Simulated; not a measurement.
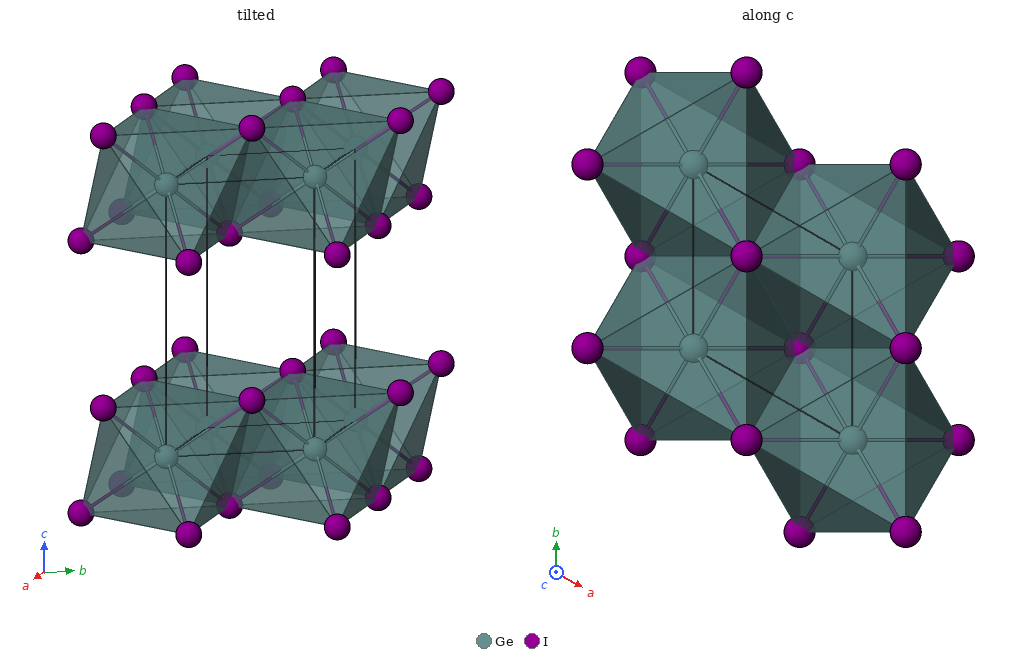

Crystal structure, polyhedral style, seen slightly off an axis and along the c axis. The parallelepiped is the conventional unit cell. Some neighbours outside the box are added.

GeI2, cadmium iodide (CdI₂, 1T) type, space group P-3m1 (No. 164), a = 4.303 Å, b = 4.303 Å, c = 7.781 Å, α = 90.00°, β = 90.00°, γ = 120.00°. The structure comes from a structure as deposited in the Crystallography Open Database. Earlier steps of the study may have refined or changed the cell and positions. An electronic-structure calculation with the program was run on it.

This one geometry was computed with an electronic-structure code (DFT, plane waves, PAW) at three levels of theory: PBE, PBE0 and HSE06.

How does the band gap change with the level of theory?

Answer. PBE: a gap of 2.01 eV, indirect; HSE06: a gap of 2.70 eV, indirect; PBE0: a gap of 3.35 eV, indirect.

Collect the results in a table.

Answer.
| level | cutoff (eV) | k-mesh of the run's cell | gap (eV) | pressure (GPa) |
| --- | --- | --- | --- | --- |
| PBE | 420 | 9×9×4 | 2.01 | 0.0 |
| PBE0 | 420 | 6×6×4 | 3.35 | -0.6 |
| HSE06 | 420 | 6×6×4 | 2.70 | -0.6 |

Gaps are taken on the k-mesh, the band path or extra points of each run.

Wall time of the runs with 3 atoms in the input: PBE single point, 53 s on one thread of Arm Neoverse V1; HSE06 single point, 13 min on 2 threads of Arm Neoverse V2; PBE0 single point, 13 min on 2 threads of Arm Neoverse V2. Each time covers all that its run computed. The hosts were shared, and the program was a development build.
